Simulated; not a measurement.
System: Bi (space group P2/m).

Method: all-electron LAPW DFT, no spin polarisation; energies at scaled volumes of the given cell, shape and fractions fixed, counted from the fit's minimum, third-order Birch-Murnaghan fit. All runs: no spin polarisation.

- k mesh: 8×8×4
- occupations: Fermi–Dirac
- smearing width: 0.05 eV
- potentials: all electron LAPW, scalar relativistic

Describe the result: the energy against volume, with one curve for each functional. The cases: PBEsol; LDA; r2SCAN.

The fitted equilibrium volumes, smallest first, are LDA 32.549, PBEsol 33.338, r2SCAN 34.332 Å³/atom. The fitted bulk moduli, smallest first, are r2SCAN 51.3, PBEsol 53.8, LDA 57.4 GPa.

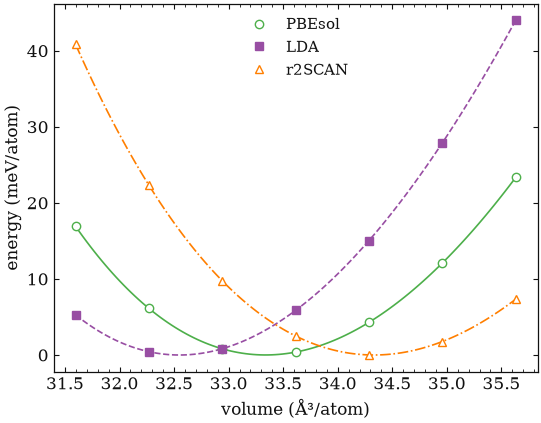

Limits of the calculation: spin-orbit coupling left out, heavy elements; the atomic fractions, and in a volume scan the shape, are frozen while scaling, which makes layered, chain and framework solids too stiff.

Timing: 3 timed runs behind this (inputs of 2 atoms) took 2.4 to 2.9 min of wall time each, on one thread of Intel Xeon Platinum 8488C (Sapphire Rapids). The hosts were shared with other jobs. The program was a development build.
